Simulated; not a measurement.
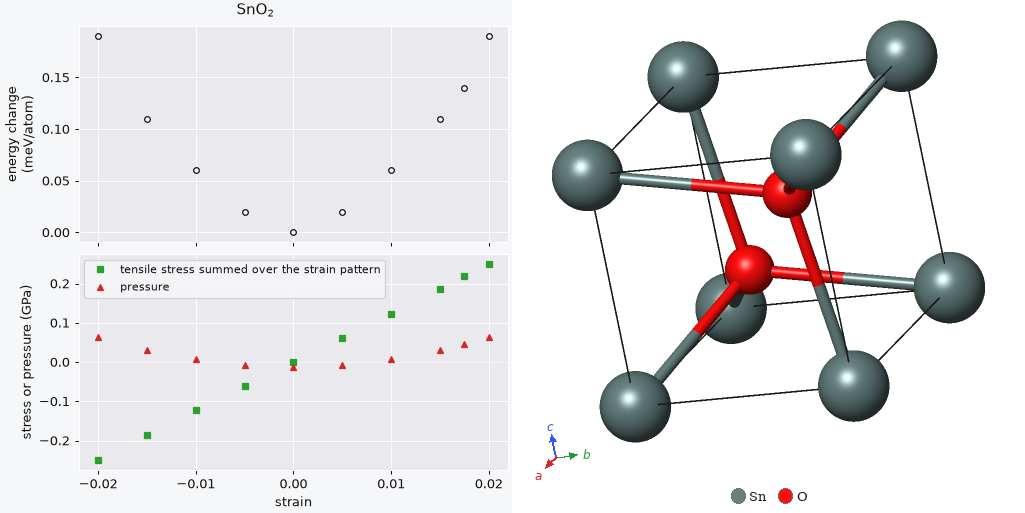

Calculation: homogeneous strain of a crystal along one Voigt pattern with engineering shear, fractional coordinates fixed, by plane-wave density functional theory with PAW datasets, free energies less that of the undisturbed cell, pressure positive in compression; scalar-relativistic. Level: PBE, no spin polarisation.

wave cutoff 420 eV; k mesh 16×16×16; occupations Gaussian; smearing width 0.15 eV; k shift (0, 0, 0) (mesh steps); start relaxed; strain pattern (0, 0, 0, 0, 0, 1) (xx yy zz yz xz xy with engineering shear).

Starting cell:
```yaml
crystal:
  lattice:
    - [0.00000, 2.57165, 2.57165]
    - [2.57165, 0.00000, 2.57165]
    - [2.57165, 2.57165, 0.00000]
  atoms:
    - { symbol: Sn, position: [0.00000, 0.00000, 0.00000] }
    - { symbol: O, position: [0.25000, 0.25000, 0.25000] }
    - { symbol: O, position: [0.75000, 0.75000, 0.75000] }
```

Caption: Energy change, tensile stress summed over the strain pattern and pressure against strain for SnO₂, space group Fm-3m (No. 225). The cell is drawn beside the plot.

The points at strain −0.015, −0.005, 0.01 and 0.02 follow from computed ones by symmetry.

The energy change is 0.19 meV/atom at strain −0.0200 and 0.19 meV/atom at 0.0200; the lowest computed point is at strain 0.0000 (0.00 meV/atom). The tensile stress summed over the strain pattern rises from −0.250 GPa at strain −0.0200 to 0.250 GPa at 0.0200, and changes sign near 0.0000. The pressure goes from 0.064 GPa at strain −0.0200 to 0.064 GPa at 0.0200, not monotonically, with a low of −0.012 GPa at 0.0000, and changes sign near −0.0075 and 0.0075.

Time and hardware: 6 of the runs behind this (PBE single point; inputs of 3 atoms) needed 5.2 to 19 s of wall time each (median 17 s), on one thread of Intel Xeon Platinum 8259CL (Skylake/Cascade Lake). Launch command: `dft run input.yaml --threads 1 --pin off --max-ram 2560MiB --backend cpu --events-out ev --progress --plain --runs-dir out`. The hosts were shared, and the program was a development build.
